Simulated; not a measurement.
Run report: TiAl, geometry relaxation (part 2 of 2)

The same run, continued: TiAl (slab, 6 atoms in the cell); DFT PBE, scalar-relativistic, plane waves, PAW, PAW set soft_1, no spin polarisation; cutoff 420 eV, 10×6×1 k-mesh, Gaussian smearing of 0.1 eV. The structure derives from an entry of the Crystallography Open Database. The input holds or restrains some coordinates.

Geometry of the input (Å; fractional positions):
```
2.8219  0.0000  0.0000
0.0000  4.9580  0.0000
0.0000  0.0000  18.6405
Ti 0.0000  0.3239  0.3755
Al 0.5000  0.8239  0.3755
Ti 0.0000  0.6479  0.5000
Al 0.5000  0.1479  0.5000
Ti 0.0000  0.9718  0.6245
Al 0.5000  0.4718  0.6245
```

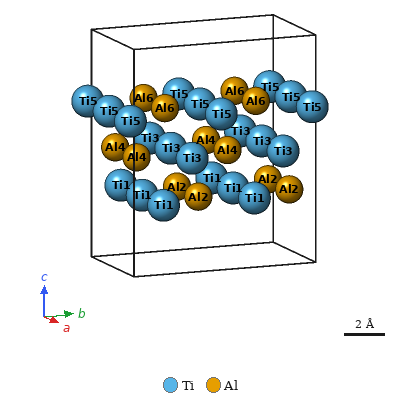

**Figure 1.** The geometry at step 2 of the log (spheres-only view of the 2 × 2 repeat of the cell, with the vacuum cut short, seen slightly off an axis; atoms are numbered from 1 in the order of the input).

**The program's output, continued**
```
SCF iter   1: F=—  HF=-9110.983706 eV  |F-HF|=—  |Δ(HF+E_count)|=         —  Δρ=2.99e-3  dr2=8.61e-2  ethr=9.47e-4  p=-0.011 e·Å  D=-7.32e-3 V/Å  ΔV_dip=0.14 eV  dr2_dipole=1.71e-3  V_vac-E_F(+/−)=4.31/4.17 eV  ⟨swp⟩=3.3  Hψ=1626  notcnv=0  defer=18
efield: sawtooth ramp at fractional position 0.9800 (handed on by an earlier solve), width 0.0400; the density the first Hamiltonian is built on has a dipole p = -0.011 e·Å; the dipole correction subtracts the counter field D = -7.32e-3 V/Å, which shifts the + side's vacuum level by +0.14 eV against the − side's; the planar-averaged density in the ramp window peaks in size at 1.9e-6 e/Å³
preconditioner: auto → LDOS  [metal: Δε(μ)=0.017 eV  Ē_g=3.492 eV  σ=0.100 eV  W_gap=0.10  n_scr=30 (ndim 8)  ℏωp=10.5 eV  f_vac=0.516  D(μ)=7.71/eV (n_scr^D=40)  β→1.0]
SCF iter   2: F=—  HF=-9110.977922 eV  |F-HF|=—  |Δ(HF+E_count)|=   5.78e-3  Δρ=1.65e-3  dr2=1.93e-2  ethr=1.91e-4  p=-0.010 e·Å  D=-7.09e-3 V/Å  ΔV_dip=0.13 eV  dr2_dipole=2.18e-3  V_vac-E_F(+/−)=4.33/4.19 eV  ⟨swp⟩=2.2  Hψ=1091  notcnv=0  defer=18
SCF iter   3: F=—  HF=-9110.977575 eV  |F-HF|=—  |Δ(HF+E_count)|=   3.47e-4  Δρ=5.15e-4  dr2=1.35e-3  ethr=4.28e-5  p=-0.009 e·Å  D=-6.28e-3 V/Å  ΔV_dip=0.12 eV  dr2_dipole=7.25e-5  V_vac-E_F(+/−)=4.30/4.18 eV  ⟨swp⟩=2.0  Hψ=918  notcnv=0  defer=18
SCF iter   4: F=—  HF=-9110.977401 eV  |F-HF|=—  |Δ(HF+E_count)|=   1.74e-4  Δρ=2.65e-4  dr2=3.72e-4  ethr=2.99e-6  p=-0.009 e·Å  D=-6.10e-3 V/Å  ΔV_dip=0.11 eV  dr2_dipole=1.48e-5  V_vac-E_F(+/−)=4.30/4.18 eV  ⟨swp⟩=3.1  Hψ=1347  notcnv=0  defer=18
SCF iter   5: F=—  HF=-9110.977405 eV  |F-HF|=—  |Δ(HF+E_count)|=   4.41e-6  Δρ=1.03e-4  dr2=3.31e-5  ethr=8.28e-7  p=-0.008 e·Å  D=-5.86e-3 V/Å  ΔV_dip=0.11 eV  dr2_dipole=2.90e-6  V_vac-E_F(+/−)=4.29/4.18 eV  ⟨swp⟩=1.2  Hψ=703  notcnv=0  defer=18
SCF iter   6: F=-9110.977430 eV  HF=-9110.977431 eV  |F-HF|=6.66e-7  |Δ(HF+E_count)|=   2.58e-5  Δρ=3.41e-5  dr2=2.89e-6  ethr=1.91e-8  p=-0.008 e·Å  D=-5.58e-3 V/Å  ΔV_dip=0.10 eV  dr2_dipole=1.64e-10  V_vac-E_F(+/−)=4.29/4.18 eV  ⟨swp⟩=11.8  Hψ=3367  notcnv=0
SCF 3 converged in 6 iterations: F = -9110.977430 eV  dr2 = 2.89e-6
  greatest PAW one-centre occupation: 0.999 electrons in one spin orbital (limit 2), on the Ti atom at site 4 (counted from 0), in its partial waves of l = 0
relax step   3: F+E_penalty+E_count = -9110.97743027 eV  Δ(F+E_penalty+E_count) = -1.309e-2 eV  max|allowed force component| = 3.807e-2 eV/Å  Δτ_max = 0.0681 Å  (6 SCF iters, dr2 threshold 8.59e-6 eV, accepted)
SCF iter   1: F=—  HF=-9110.977901 eV  |F-HF|=—  |Δ(HF+E_count)|=         —  Δρ=4.98e-4  dr2=2.86e-3  ethr=2.37e-5  p=-0.008 e·Å  D=-5.58e-3 V/Å  ΔV_dip=0.10 eV  dr2_dipole=3.81e-4  V_vac-E_F(+/−)=4.28/4.18 eV  ⟨swp⟩=2.0  Hψ=1225  notcnv=0
efield: sawtooth ramp at fractional position 0.9800 (handed on by an earlier solve), width 0.0400; the density the first Hamiltonian is built on has a dipole p = -0.008 e·Å; the dipole correction subtracts the counter field D = -5.58e-3 V/Å, which shifts the + side's vacuum level by +0.10 eV against the − side's; the planar-averaged density in the ramp window peaks in size at 1.8e-6 e/Å³
preconditioner: auto → LDOS  [metal: Δε(μ)=0.031 eV  Ē_g=3.484 eV  σ=0.100 eV  W_gap=0.17  n_scr=30 (ndim 8)  ℏωp=10.5 eV  f_vac=0.516  D(μ)=7.28/eV (n_scr^D=36)  β→1.0]
SCF iter   2: F=—  HF=-9110.977746 eV  |F-HF|=—  |Δ(HF+E_count)|=   1.55e-4  Δρ=2.34e-4  dr2=3.88e-4  ethr=6.36e-6  p=-0.008 e·Å  D=-5.51e-3 V/Å  ΔV_dip=0.10 eV  dr2_dipole=3.31e-5  V_vac-E_F(+/−)=4.29/4.18 eV  ⟨swp⟩=1.5  Hψ=957  notcnv=0
SCF iter   3: F=—  HF=-9110.977742 eV  |F-HF|=—  |Δ(HF+E_count)|=   4.04e-6  Δρ=6.83e-5  dr2=2.13e-5  ethr=8.62e-7  p=-0.008 e·Å  D=-5.38e-3 V/Å  ΔV_dip=0.10 eV  dr2_dipole=5.36e-9  V_vac-E_F(+/−)=4.28/4.18 eV  ⟨swp⟩=2.1  Hψ=941  notcnv=0
SCF iter   4: F=—  HF=-9110.977598 eV  |F-HF|=—  |Δ(HF+E_count)|=   1.44e-4  Δρ=3.45e-5  dr2=5.40e-6  ethr=4.74e-8  p=-0.008 e·Å  D=-5.37e-3 V/Å  ΔV_dip=0.10 eV  dr2_dipole=4.13e-7  V_vac-E_F(+/−)=4.28/4.18 eV  ⟨swp⟩=3.2  Hψ=1320  notcnv=0
SCF iter   5: F=—  HF=-9110.977600 eV  |F-HF|=—  |Δ(HF+E_count)|=   1.97e-6  Δρ=9.21e-6  dr2=1.34e-7  ethr=1.20e-8  p=-0.008 e·Å  D=-5.31e-3 V/Å  ΔV_dip=0.10 eV  dr2_dipole=2.15e-9  V_vac-E_F(+/−)=4.28/4.18 eV  ⟨swp⟩=2.3  Hψ=889  notcnv=0
SCF iter   6: F=-9110.977600 eV  HF=-9110.977600 eV  |F-HF|=2.35e-8  |Δ(HF+E_count)|=   3.34e-7  Δρ=3.41e-6  dr2=2.69e-8  ethr=2.22e-10  p=-0.008 e·Å  D=-5.30e-3 V/Å  ΔV_dip=0.10 eV  dr2_dipole=1.69e-10  V_vac-E_F(+/−)=4.28/4.18 eV  ⟨swp⟩=9.0  Hψ=3015  notcnv=0
SCF 4 converged in 6 iterations: F = -9110.977600 eV  dr2 = 2.69e-8
relax step   4: F+E_penalty+E_count = -9110.97760025 eV  Δ(F+E_penalty+E_count) = -1.700e-4 eV  max|allowed force component| = 1.908e-3 eV/Å  Δτ_max = 0.0068 Å  (6 SCF iters, accepted)
SCF converged after 6 iterations
Free energy (F): -9110.977600 eV
Harris-Foulkes:  -9110.977600 eV  (|F-HF|=2.35e-8)
Internal energy: -9110.941525 eV  (E = F + TS)
E sigma→0 (E₀):  -9110.959563 eV
Entropy (-TS):   -0.036075 eV (-6.013 meV/atom)
Fermi energy:    1.543302 eV
Dipole field:    D = -0.005314 V/Å  (p = -0.007659 e·Å, saw-weighted, corrected)
Work function:   Φ+ = 4.2821 eV   Φ− = 4.1831 eV
Levels:          The Fermi level and band energies are counted from a zero that moves with the ramp; work functions are not
--- Per-component energies (eV) ---
  E_band       = -916.653349
  E_kinetic    = 907.128215
  E_local      = -20344.924439  (includes V_loc(G=0)·N_el)
  E_nonlocal   = 214.682387
  E_hartree    = 9679.330530
  E_xc         = -458.411511
  E_vxc        = -519.578197  (∫ρ·V_xc dr)
  E_paw        = -4535.636911  (= ΣΔE_a)
  E_vpaw       = -532.607046  (= ΣTr[D̂ρ^β])
  E_aug_tail   = -0.000246  (compensation charges beyond the density's cutoff)
  E_efield     = 0.000020  (sawtooth field / dipole correction)
  E_vefield    = -0.007727  (∫n·V_field dr)
  E_ewald      = 5426.890431
  E_smearing   = -0.036075  (= −TS)
  E_closure    = -0.000000  (closes the sum)
  Σ components = -9110.977600   (vs F -9110.977600, Δ=0.00e0)
--- Forces (eV/Å), atoms counted from 1 ---
  atom   1  Ti     0.00000000    -0.00499513     0.30352221
  atom   2  Al     0.00000000     0.00417072    -0.30300046
  atom   3  Ti     0.00000000    -0.00052971     0.00175995
  atom   4  Al     0.00000000     0.00059000    -0.00030537
  atom   5  Ti     0.00000000     0.00190830    -0.00175502
  atom   6  Al     0.00000000    -0.00114144    -0.00017821
  max |Σ_I F_I| component: 4.31e-5 eV/Å
--- Band table (eV; the first three rows and the last of 24) ---
  k-point 0: bands = ["-55.3469", "-55.2738", "-54.9283", "-31.7919", "-31.7083", "-31.6334", "-31.5528", "-31.3384", "-31.2306", "-31.1816", "-31.0911", "-30.9073", "-6.8991", "-5.3721", "-3.7613", "-0.7883", "-0.6772", "-0.3334", "-0.1597", "0.7154", "0.8892", "1.1885", "1.3393", "1.4961", "1.7165", "2.7731", "2.9993", "3.3997", "3.4681"]
  k-point 1: bands = ["-55.3469", "-55.2738", "-54.9283", "-31.7921", "-31.7084", "-31.6340", "-31.5532", "-31.3383", "-31.2306", "-31.1816", "-31.0911", "-30.9073", "-6.7370", "-5.2502", "-3.7348", "-1.7442", "-1.0621", "-0.0114", "0.1532", "0.6930", "0.8010", "1.0433", "1.2493", "1.6347", "1.8724", "2.6677", "3.0425", "3.3898", "3.5710"]
  k-point 2: bands = ["-55.3468", "-55.2738", "-54.9283", "-31.7926", "-31.7086", "-31.6353", "-31.5541", "-31.3381", "-31.2306", "-31.1816", "-31.0910", "-30.9073", "-6.2946", "-5.0493", "-3.8088", "-2.4594", "-1.7243", "-0.5323", "0.1805", "0.6648", "0.9090", "1.0374", "1.2938", "1.8514", "2.1688", "2.5665", "3.1431", "3.3695", "3.4820"]
  k-point 23: bands = ["-55.2905", "-55.2172", "-54.8708", "-31.7384", "-31.6874", "-31.6539", "-31.6397", "-31.5782", "-31.4985", "-31.3715", "-31.2807", "-31.0427", "-2.9547", "-1.8759", "-1.4663", "-1.3876", "-0.7765", "0.0540", "0.4730", "0.9577", "1.0204", "1.5042", "1.6802", "1.8595", "2.0971", "2.1683", "2.3249", "2.5156", "3.0584"]
--- Relaxed structure (4 steps of the walk, 4 accepted, 0 SCFs on fresh bases) ---
  F+E_penalty+E_count = -9110.97760025 eV   max|allowed force component| = 1.908e-3 eV/Å
  atoms:
    - { symbol: Ti, position: [0.0, 0.32392942, 0.3755272031] }
    - { symbol: Al, position: [0.5, 0.82392942, 0.3755272031] }
    - { symbol: Ti, position: [0.0, 0.637647226746281, 0.49921269249036826] }
    - { symbol: Al, position: [0.5, 0.14016787152813773, 0.49809919845175804] }
    - { symbol: Ti, position: [0.0, 0.9594831185406818, 0.6185739847168459] }
    - { symbol: Al, position: [0.5, 0.4565330408503228, 0.6269775478278423] }
```

**Trajectory as extended XYZ (Å, eV, eV/Å), 4 frames, from step=1 to step=4**
```
6
Lattice="2.8219 0.0000 0.0000 0.0000 4.9580 0.0000 0.0000 0.0000 18.6405" Properties=species:S:1:pos:R:3:forces:R:3 step=1 energy=-9110.94576
Ti    0.0000    1.6061    7.0000    0.0000   0.0081   0.4137
Al    1.4109    4.0851    7.0000    0.0000   0.0714  -0.2406
Ti    0.0000    3.2121    9.3202    0.0000  -0.0001  -0.0001
Al    1.4109    0.7331    9.3202    0.0000   0.0000  -0.0001
Ti    0.0000    4.8182   11.6405    0.0000  -0.0082  -0.4136
Al    1.4109    2.3391   11.6405    0.0000  -0.0713   0.2406
6
Lattice="2.8219 0.0000 0.0000 0.0000 4.9580 0.0000 0.0000 0.0000 18.6405" Properties=species:S:1:pos:R:3:forces:R:3 step=2 energy=-9110.96434
Ti    0.0000    1.6061    7.0000    0.0000   0.0245   0.2519
Al    1.4109    4.0851    7.0000    0.0000   0.0262  -0.3415
Ti    0.0000    3.1678    9.3001    0.0000  -0.0147  -0.1133
Al    1.4109    0.7163    9.2737    0.0000  -0.0664  -0.1203
Ti    0.0000    4.7586   11.4558    0.0000   0.0464   0.3707
Al    1.4109    2.2655   11.6873    0.0000  -0.0157  -0.0481
6
Lattice="2.8219 0.0000 0.0000 0.0000 4.9580 0.0000 0.0000 0.0000 18.6405" Properties=species:S:1:pos:R:3:forces:R:3 step=3 energy=-9110.97743
Ti    0.0000    1.6061    7.0000    0.0000   0.0000   0.3067
Al    1.4109    4.0851    7.0000    0.0000   0.0075  -0.3023
Ti    0.0000    3.1641    9.3068    0.0000  -0.0150  -0.0246
Al    1.4109    0.6976    9.2854    0.0000  -0.0020  -0.0193
Ti    0.0000    4.7557   11.5239    0.0000   0.0101   0.0381
Al    1.4109    2.2623   11.6860    0.0000  -0.0005   0.0019
6
Lattice="2.8219 0.0000 0.0000 0.0000 4.9580 0.0000 0.0000 0.0000 18.6405" Properties=species:S:1:pos:R:3:forces:R:3 step=4 energy=-9110.97760
Ti    0.0000    1.6061    7.0000    0.0000  -0.0050   0.3035
Al    1.4109    4.0851    7.0000    0.0000   0.0042  -0.3030
Ti    0.0000    3.1615    9.3056    0.0000  -0.0005   0.0018
Al    1.4109    0.6950    9.2848    0.0000   0.0006  -0.0003
Ti    0.0000    4.7572   11.5305    0.0000   0.0019  -0.0018
Al    1.4109    2.2635   11.6872    0.0000  -0.0011  -0.0002
```

**Results in brief**

| quantity | value |
| --- | --- |
| outcome | converged under the restraints of the input |
| electrons treated | 45 |
| free energy | −9110.9776 eV |
| work function, top face | 4.28 eV |
| work function, bottom face | 4.18 eV |
| Fermi energy | 1.543 eV |
| gap on the k-point mesh | none (metallic) |
| final volume | 260.80 Å³ |
| work function (upper face) | 4.28 eV |
| largest force (length of the vector) at the end, held atoms and coordinates included | 0.304 eV/Å |
| hardware | 4 threads of AMD EPYC (Zen 5), 32 GiB of memory available, shared host |
| wall time | 5.4 s (CPU time 20 s) |
| peak memory | 0.66 GiB |
